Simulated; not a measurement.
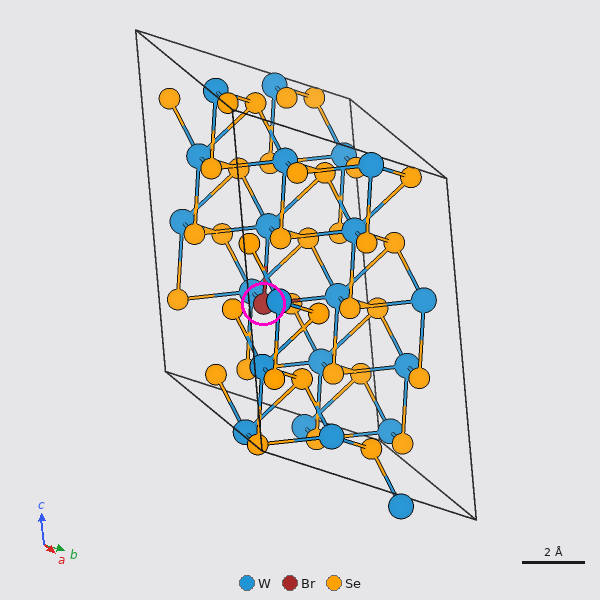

We look at a ball-and-stick model of the crystal slightly off an axis. The lines enclose the supercell; boundary atoms appear with their images. The host is WSe$_{2}$, in a cell of 48 sites, and the cell is neutral. A ring marks the defect's site.

Describe the defect.

Answer. Bromine on a selenium site (a substitutional impurity). It is bonded to three W in a trigonal pyramidal arrangement at about 2.5 Å. Not all metal-metal contacts are counted.

Its origin is a structure listed in the Materials Project, repeated into a supercell with a point defect put in. Earlier steps of the study may have refined or changed the cell and positions. It was set up as input for a calculation with the program.

Timing: the PBE+D3(BJ) relaxation behind this was stopped at its time limit after 17 min of wall time on 4 threads of Arm Neoverse V2. Shared machine; development build.
